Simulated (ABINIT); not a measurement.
Run report: HfB, geometry relaxation (part 1 of 3)

The run: geometry relaxation of HfB (Fm-3m, 2 atoms in the cell). Method and program: Kohn-Sham DFT of a periodic cell, PBEsol, PseudoDojo NC SR PBEsol v0.4.1 standard, no spin polarisation (ABINIT 10.8.3).

The structure derives from an entry of the Crystallography Open Database.

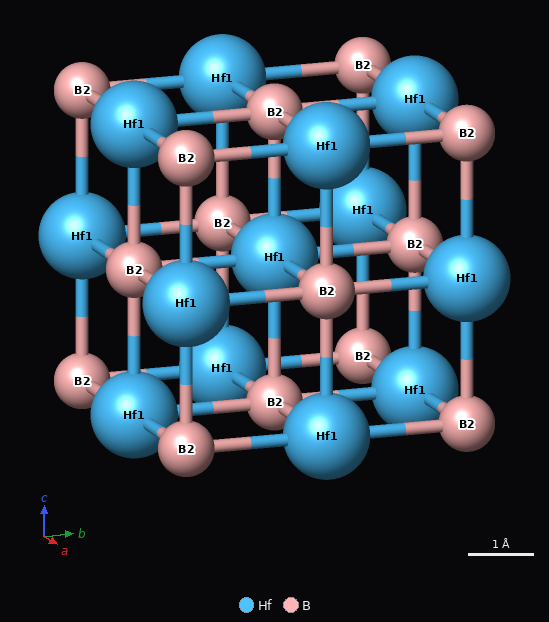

*The structure as given in the input (ball-and-stick view of the cell 4 times as large as that of the calculation, set on its symmetry axes, seen slightly off an axis; atoms are numbered from 1 in the order of the input). An atom can appear more than once, as a periodic image.*

Near neighbours in the periodic cell (some may lie outside the picture): Hf has 6 B at 2.31 Å; B has 6 Hf at 2.31 Å.

Input file:
```
pp_dirpath "./"
pseudos "Hf.upf, B.upf"

acell 3*1.0
rprim
     0.0000000000     4.3652673479     4.3652673479
     4.3652673479     0.0000000000     4.3652673479
     4.3652673479     4.3652673479     0.0000000000
ntypat 2
znucl 72 5
natom 2
typat 1 2
chkprim 0
chksymtnons 0
tolsym 1.0e-6
xred
            1/2            1/2            1/2
            0.0            0.0            0.0

ecut 38.0
ecutsm 0.5

kptopt 1
ngkpt 8 8 8
nshiftk 1
shiftk 0.0 0.0 0.0

ixc -116133

nband 12
occopt 3
tsmear 0.00183747

nstep 80
tolvrs 1.0e-12

iomode 3
prteig 0
prtebands 0
prtwf 0
prtden 0

ionmov 2
optcell 2
ntime 50
tolmxf 2.0e-5
dilatmx 1.08
```

Run on 1 thread of Intel Xeon @ 2.50GHz (Skylake/Cascade Lake), 32 GiB of memory available, shared host.

Launch command:
```bash
abinit run.abi > log 2>&1
```

Output:
```
.Version 10.8.3 of ABINIT
 Symmetries : space group Fm -3 m (#225); Bravais cF (face-center cubic)
================================================================================
 Values of the parameters that define the memory need of the present run
     intxc =       0    ionmov =       2      iscf =       7    lmnmax =       8
     lnmax =       8     mgfft =      40  mpssoang =       4    mqgrid =    3001
     natom =       2  nloc_mem =       1    nspden =       1   nspinor =       1
    nsppol =       1      nsym =      48    n1xccc =    2501    ntypat =       2
    occopt =       3   xclevel =       2
       mpw =        2357          nfft =       64000          nkpt =          29
================================================================================
================================================================================

--------------------------------------------------------------------------------
------------- Echo of variables that govern the present computation ------------
--------------------------------------------------------------------------------
 -outvars: echo values of preprocessed input variables --------
            acell      1.0000000000E+00  1.0000000000E+00  1.0000000000E+00 Bohr
              amu      1.78490000E+02  1.08110000E+01
          chkprim           0
      chksymtnons           0
          dilatmx      1.08000000E+00
             ecut      3.80000000E+01 Hartree
           ecutsm      5.00000000E-01 Hartree
           ionmov           2
              ixc     -116133
         kptrlatt        8    0    0      0    8    0      0    0    8
          kptrlen      4.93873623E+01
            natom           2
            nband          12
            ngfft          40      40      40
             nkpt          29
            nstep          80
             nsym          48
            ntime          50
           ntypat           2
           occopt           3
          optcell           2
           prtden           0
        prtebands           0
           prteig           0
            prtwf           0
            rprim      0.0000000000E+00  4.3652673479E+00  4.3652673479E+00
                       4.3652673479E+00  0.0000000000E+00  4.3652673479E+00
                       4.3652673479E+00  4.3652673479E+00  0.0000000000E+00
          spgroup         225
           tolmxf      2.00000000E-05
           tolsym      1.00000000E-06
           tolvrs      1.00000000E-12
           tsmear      1.83747000E-03 Hartree
            typat      1  2
           xangst      2.3099999984E+00  2.3099999984E+00  2.3099999984E+00
                       0.0000000000E+00  0.0000000000E+00  0.0000000000E+00
            xcart      4.3652673479E+00  4.3652673479E+00  4.3652673479E+00
                       0.0000000000E+00  0.0000000000E+00  0.0000000000E+00
             xred      5.0000000000E-01  5.0000000000E-01  5.0000000000E-01
                       0.0000000000E+00  0.0000000000E+00  0.0000000000E+00
            znucl       72.00000    5.00000

================================================================================

 chkinp: Checking input parameters for consistency.

================================================================================
== DATASET  1 ==================================================================

--- !DatasetInfo
iteration_state: {dtset: 1, }
dimensions: {natom: 2, nkpt: 29, mband: 12, nsppol: 1, nspinor: 1, nspden: 1, mpw: 2357, }
cutoff_energies: {ecut:  38.0, pawecutdg:  -1.0, }
electrons: {nelect:   1.50000000E+01, charge:   0.00000000E+00, occopt:   3.00000000E+00, tsmear:   1.83747000E-03, }
meta: {optdriver: 0, ionmov: 2, optcell: 2, iscf: 7, paral_kgb: 0, }
...

 Real(R)+Recip(G) space primitive vectors, cartesian coordinates (Bohr,Bohr^-1):
 R(1)=  0.0000000  4.3652673  4.3652673  G(1)= -0.1145405  0.1145405  0.1145405
 R(2)=  4.3652673  0.0000000  4.3652673  G(2)=  0.1145405 -0.1145405  0.1145405
 R(3)=  4.3652673  4.3652673  0.0000000  G(3)=  0.1145405  0.1145405 -0.1145405
 Unit cell volume ucvol=  1.6636522E+02 bohr^3
 Angles (23,13,12)=  6.00000000E+01  6.00000000E+01  6.00000000E+01 degrees

 getcut: wavevector=  0.0000  0.0000  0.0000  ngfft=  40  40  40
         ecut(hartree)=     44.323   => boxcut(ratio)=   2.16199

--- Pseudopotential description ------------------------------------------------
- pspini: atom type   1  psp file is ./Hf.upf
  72.00000  12.00000  180301                  znucl, zion, pspdat
12 -116133 3 -1 1656                          pspcod,pspxc,lmax,lloc,mmax
     nproj     2     2     2     2

- pspini: atom type   2  psp file is ./B.upf
   5.00000   3.00000  180301                  znucl, zion, pspdat
12 -116133 1 -1 1534                          pspcod,pspxc,lmax,lloc,mmax
     nproj     2     2     0     0

   3.77885290E+02                                ecore*ucvol(ha*bohr**3)
--------------------------------------------------------------------------------

================================================================================

=== [ionmov= 2] Broyden-Fletcher-Goldfarb-Shanno method (forces)
================================================================================

--- Iteration: ( 1/50) Internal Cycle: (1/1)
--------------------------------------------------------------------------------

---SELF-CONSISTENT-FIELD CONVERGENCE--------------------------------------------

--- !BeginCycle
iteration_state: {dtset: 1, itime: 1, icycle: 1, }
solver: {iscf: 7, nstep: 80, nline: 4, wfoptalg: 0, }
tolerances: {tolvrs: 1.00E-12, }
...

     iter   Etot(hartree)      deltaE(h)  residm     vres2
 ETOT  1  -59.274460889591    -5.927E+01 1.266E-01 3.378E+02
 ETOT  2  -59.330916649128    -5.646E-02 3.945E-02 9.627E+01
 ETOT  3  -59.341911689905    -1.100E-02 3.192E-03 9.982E-03
 ETOT  4  -59.341916334686    -4.645E-06 2.239E-03 1.195E-04
 ETOT  5  -59.341916351667    -1.698E-08 1.574E-04 1.298E-05
 ETOT  6  -59.341916353227    -1.560E-09 1.919E-04 1.721E-08
 ETOT  7  -59.341916353230    -3.588E-12 1.273E-05 4.981E-10
 ETOT  8  -59.341916353228     2.387E-12 1.583E-05 6.532E-12
 ETOT  9  -59.341916353228    -2.203E-13 3.193E-06 1.091E-13

 At SCF step    9       vres2   =  1.09E-13 < tolvrs=  1.00E-12 =>converged.

 Cartesian components of stress tensor (hartree/bohr^3)
  sigma(1 1)= -8.47967068E-04  sigma(3 2)=  0.00000000E+00
  sigma(2 2)= -8.47967068E-04  sigma(3 1)=  0.00000000E+00
  sigma(3 3)= -8.47967068E-04  sigma(2 1)=  0.00000000E+00

--- !ResultsGS
iteration_state: {dtset: 1, itime: 1, icycle: 1, }
comment   : Summary of ground state results
lattice_vectors:
- [  0.0000000,   4.3652673,   4.3652673, ]
- [  4.3652673,   0.0000000,   4.3652673, ]
- [  4.3652673,   4.3652673,   0.0000000, ]
lattice_lengths: [   6.17342,    6.17342,    6.17342, ]
lattice_angles: [ 60.000,  60.000,  60.000, ] # degrees, (23, 13, 12)
lattice_volume:   1.6636522E+02
convergence: {deltae: -2.203E-13, res2:  1.091E-13, residm:  3.193E-06, diffor: null, }
etotal    :  -5.93419164E+01
entropy   :   0.00000000E+00
fermie    :   3.91730446E-01
cartesian_stress_tensor: # hartree/bohr^3
- [ -8.47967068E-04,   0.00000000E+00,   0.00000000E+00, ]
- [  0.00000000E+00,  -8.47967068E-04,   0.00000000E+00, ]
- [  0.00000000E+00,   0.00000000E+00,  -8.47967068E-04, ]
pressure_GPa:   2.4948E+01
xred      :
- [  5.0000E-01,   5.0000E-01,   5.0000E-01, Hf]
- [  0.0000E+00,   0.0000E+00,   0.0000E+00,  B]
cartesian_forces: # hartree/bohr
- [ -0.00000000E+00,  -0.00000000E+00,  -0.00000000E+00, ]
- [ -0.00000000E+00,  -0.00000000E+00,  -0.00000000E+00, ]
force_length_stats: {min:   0.00000000E+00, max:   0.00000000E+00, mean:   0.00000000E+00, }
...

 Integrated electronic density in atomic spheres:
 ------------------------------------------------
 Atom  Sphere_radius  Integrated_density
    1        2.00000          8.52366246
    2        2.00000          2.58908088

---OUTPUT-----------------------------------------------------------------------

 Cartesian coordinates (xcart) [bohr]
  4.36526734790000E+00  4.36526734790000E+00  4.36526734790000E+00
  0.00000000000000E+00  0.00000000000000E+00  0.00000000000000E+00
 Reduced coordinates (xred)
  5.00000000000000E-01  5.00000000000000E-01  5.00000000000000E-01
  0.00000000000000E+00  0.00000000000000E+00  0.00000000000000E+00
 Cartesian forces (fcart) [Ha/bohr]; max,rms= 0.00000E+00 0.00000E+00 (free atoms)
 -0.00000000000000E+00 -0.00000000000000E+00 -0.00000000000000E+00
 -0.00000000000000E+00 -0.00000000000000E+00 -0.00000000000000E+00
 Gradient of E wrt nuclear positions in reduced coordinates (gred)
  0.00000000000000E+00  0.00000000000000E+00  0.00000000000000E+00
  0.00000000000000E+00  0.00000000000000E+00  0.00000000000000E+00
 Scale of Primitive Cell (acell) [bohr]
  1.00000000000000E+00  1.00000000000000E+00  1.00000000000000E+00
 Real space primitive translations (rprimd) [bohr]
  0.00000000000000E+00  4.36526734790000E+00  4.36526734790000E+00
  4.36526734790000E+00  0.00000000000000E+00  4.36526734790000E+00
  4.36526734790000E+00  4.36526734790000E+00  0.00000000000000E+00
 Unitary Cell Volume (ucvol) [Bohr^3]=  1.66365219160118E+02
 Angles (23,13,12)= [degrees]
  6.00000000000000E+01  6.00000000000000E+01  6.00000000000000E+01
 Lengths [Bohr]
  6.17342028678461E+00  6.17342028678461E+00  6.17342028678461E+00
 Stress tensor in cartesian coordinates (strten) [Ha/bohr^3]
 -8.47967068118185E-04  0.00000000000000E+00  0.00000000000000E+00
  0.00000000000000E+00 -8.47967068118190E-04  0.00000000000000E+00
  0.00000000000000E+00  0.00000000000000E+00 -8.47967068118195E-04
 Total energy (etotal) [Ha]= -5.93419163532281E+01

--- Iteration: ( 2/50) Internal Cycle: (1/1)
--------------------------------------------------------------------------------

---SELF-CONSISTENT-FIELD CONVERGENCE--------------------------------------------

--- !BeginCycle
iteration_state: {dtset: 1, itime: 2, icycle: 1, }
solver: {iscf: 7, nstep: 80, nline: 4, wfoptalg: 0, }
tolerances: {tolvrs: 1.00E-12, }
...

     iter   Etot(hartree)      deltaE(h)  residm     vres2
 ETOT  1  -59.329124490925    -5.933E+01 8.133E-03 2.124E+02
 ETOT  2  -59.344536004031    -1.541E-02 1.746E-03 3.422E+01
 ETOT  3  -59.348648153237    -4.112E-03 3.070E-04 9.491E-01
 ETOT  4  -59.348753271090    -1.051E-04 2.833E-04 2.475E-03
 ETOT  5  -59.348753546207    -2.751E-07 1.854E-04 2.102E-05
 ETOT  6  -59.348753548320    -2.113E-09 2.896E-04 2.188E-07
 ETOT  7  -59.348753548340    -1.994E-11 1.413E-04 9.177E-10
 ETOT  8  -59.348753548341    -1.371E-12 1.781E-04 3.322E-12
 ETOT  9  -59.348753548339     2.728E-12 1.016E-04 2.361E-15

 At SCF step    9       vres2   =  2.36E-15 < tolvrs=  1.00E-12 =>converged.

 Cartesian components of stress tensor (hartree/bohr^3)
  sigma(1 1)= -2.37404488E-04  sigma(3 2)=  0.00000000E+00
  sigma(2 2)= -2.37404488E-04  sigma(3 1)=  0.00000000E+00
  sigma(3 3)= -2.37404488E-04  sigma(2 1)=  0.00000000E+00

--- !ResultsGS
iteration_state: {dtset: 1, itime: 2, icycle: 1, }
comment   : Summary of ground state results
lattice_vectors:
- [  0.0000000,   4.4763154,   4.4763154, ]
- [  4.4763154,   0.0000000,   4.4763154, ]
- [  4.4763154,   4.4763154,   0.0000000, ]
lattice_lengths: [   6.33047,    6.33047,    6.33047, ]
lattice_angles: [ 60.000,  60.000,  60.000, ] # degrees, (23, 13, 12)
lattice_volume:   1.7938744E+02
convergence: {deltae:  2.728E-12, res2:  2.361E-15, residm:  1.016E-04, diffor: null, }
etotal    :  -5.93487535E+01
entropy   :   0.00000000E+00
fermie    :   3.59940324E-01
cartesian_stress_tensor: # hartree/bohr^3
- [ -2.37404488E-04,   0.00000000E+00,   0.00000000E+00, ]
- [  0.00000000E+00,  -2.37404488E-04,   0.00000000E+00, ]
- [  0.00000000E+00,   0.00000000E+00,  -2.37404488E-04, ]
pressure_GPa:   6.9847E+00
xred      :
- [  5.0000E-01,   5.0000E-01,   5.0000E-01, Hf]
- [  0.0000E+00,   0.0000E+00,   0.0000E+00,  B]
cartesian_forces: # hartree/bohr
- [ -0.00000000E+00,  -0.00000000E+00,  -0.00000000E+00, ]
- [ -0.00000000E+00,  -0.00000000E+00,  -0.00000000E+00, ]
force_length_stats: {min:   0.00000000E+00, max:   0.00000000E+00, mean:   0.00000000E+00, }
...

 Integrated electronic density in atomic spheres:
 ------------------------------------------------
 Atom  Sphere_radius  Integrated_density
    1        2.00000          8.47587080
    2        2.00000          2.49366622

---OUTPUT-----------------------------------------------------------------------

 Cartesian coordinates (xcart) [bohr]
  4.47631543653653E+00  4.47631543653653E+00  4.47631543653653E+00
  0.00000000000000E+00  0.00000000000000E+00  0.00000000000000E+00
 Reduced coordinates (xred)
  5.00000000000000E-01  5.00000000000000E-01  5.00000000000000E-01
  0.00000000000000E+00  0.00000000000000E+00  0.00000000000000E+00
 Cartesian forces (fcart) [Ha/bohr]; max,rms= 0.00000E+00 0.00000E+00 (free atoms)
 -0.00000000000000E+00 -0.00000000000000E+00 -0.00000000000000E+00
 -0.00000000000000E+00 -0.00000000000000E+00 -0.00000000000000E+00
 Gradient of E wrt nuclear positions in reduced coordinates (gred)
  0.00000000000000E+00  0.00000000000000E+00  0.00000000000000E+00
  0.00000000000000E+00  0.00000000000000E+00  0.00000000000000E+00
 Scale of Primitive Cell (acell) [bohr]
  6.33046599981000E+00  6.33046599981000E+00  6.33046599981000E+00
 Real space primitive translations (rprimd) [bohr]
  0.00000000000000E+00  4.47631543653653E+00  4.47631543653653E+00
  4.47631543653653E+00  0.00000000000000E+00  4.47631543653653E+00
  4.47631543653653E+00  4.47631543653653E+00  0.00000000000000E+00
 Unitary Cell Volume (ucvol) [Bohr^3]=  1.79387444847826E+02
 Angles (23,13,12)= [degrees]
  6.00000000000000E+01  6.00000000000000E+01  6.00000000000000E+01
 Lengths [Bohr]
  6.33046599981000E+00  6.33046599981000E+00  6.33046599981000E+00
 Stress tensor in cartesian coordinates (strten) [Ha/bohr^3]
 -2.37404487681947E-04  0.00000000000000E+00  0.00000000000000E+00
  0.00000000000000E+00 -2.37404487681945E-04  0.00000000000000E+00
  0.00000000000000E+00  0.00000000000000E+00 -2.37404487681945E-04
 Total energy (etotal) [Ha]= -5.93487535483387E+01

 Difference of energy with previous step (new-old):
           Absolute (Ha)=-6.83720E-03
           Relative     =-1.15210E-04

--- Iteration: ( 3/50) Internal Cycle: (1/1)
--------------------------------------------------------------------------------

---SELF-CONSISTENT-FIELD CONVERGENCE--------------------------------------------

--- !BeginCycle
iteration_state: {dtset: 1, itime: 3, icycle: 1, }
solver: {iscf: 7, nstep: 80, nline: 4, wfoptalg: 0, }
tolerances: {tolvrs: 1.00E-12, }
...

     iter   Etot(hartree)      deltaE(h)  residm     vres2
 ETOT  1  -59.345511422669    -5.935E+01 4.379E-04 4.111E+01
 ETOT  2  -59.348574837052    -3.063E-03 3.391E-03 7.462E+00
 ETOT  3  -59.349485932326    -9.111E-04 2.053E-04 1.615E-01
 ETOT  4  -59.349504173621    -1.824E-05 1.780E-04 5.023E-04
 ETOT  5  -59.349504225848    -5.223E-08 1.720E-04 3.289E-06
 ETOT  6  -59.349504226202    -3.533E-10 1.232E-04 1.202E-07
 ETOT  7  -59.349504226215    -1.317E-11 1.777E-04 4.907E-10
 ETOT  8  -59.349504226215    -2.061E-13 1.120E-04 1.346E-13

 At SCF step    8       vres2   =  1.35E-13 < tolvrs=  1.00E-12 =>converged.

 Cartesian components of stress tensor (hartree/bohr^3)
  sigma(1 1)= -2.53429584E-05  sigma(3 2)=  0.00000000E+00
  sigma(2 2)= -2.53429584E-05  sigma(3 1)=  0.00000000E+00
  sigma(3 3)= -2.53429584E-05  sigma(2 1)=  0.00000000E+00
```

The PBEsol cell relaxation behind this (2 atoms in its input) needed 2.5 min on one thread of Intel Xeon Platinum 8259CL (Skylake/Cascade Lake). The machine was shared with other jobs.
